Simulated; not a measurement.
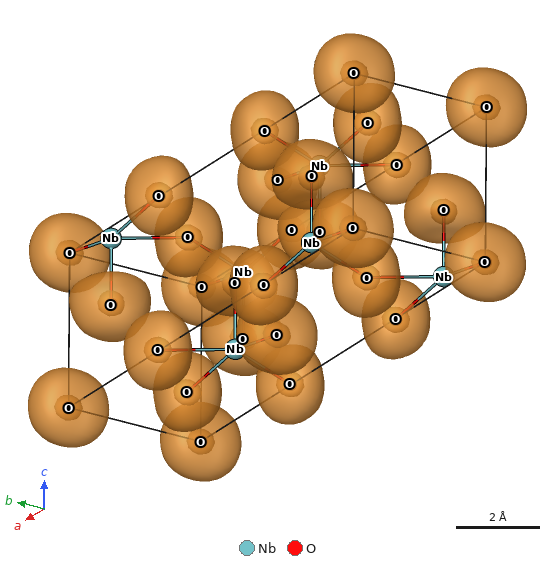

Figure. Nb2O5. Isosurface of the electron localisation function at 0.65 (orange), seen at an oblique angle. Core shells and regions of very low density are left out. Sticks mark near contacts.

Space group C2/m; a structure from a database of computed crystals, not necessarily the ambient phase; changed on purpose from its base cell (strain along c alone, the other axes held, atoms relaxed: +3.0 %); computed pressure about −3 GPa in this cell.

All numbers below come from DFT r2SCAN, scalar-relativistic, plane waves, PAW.

Q: Identify the bonds, lone pairs and shells in this picture.

A: At this value the surface marks out ten regions wrapped around O (the valence shell of each), counted in one cell of 14 atoms. Any copies at cell faces, edges or corners count once. Along the contacts the grid gives the following. Nb–O (1.76 Å): the ELF peaks at about 0.75 in the valence shell of O, 0.5 Å from its nucleus, and drops to about 0.35 between the two atoms. Nb–O (1.91 Å): the ELF peaks at about 0.80 in the valence shell of O, 0.5 Å from its nucleus, and drops to about 0.25 between the two atoms: no shared electron pair shows on this line.

Q: Metal or insulator at this level of theory?

A: It is gapped, with a Kohn–Sham gap of 3.0 eV on the k-point mesh, an upper bound to the gap of this method.

Time and hardware: the r2SCAN relaxation behind this (7 atoms in its input) took 90 s on 2 threads of Arm Neoverse V2, with a peak memory of 0.93 GiB. The command was `dft run input.yaml --threads 2 --pin off --max-ram 5120MiB --backend cpu --events-out ev --progress --plain --runs-dir out`. The host was shared, so the time is rough. The program was a development build.
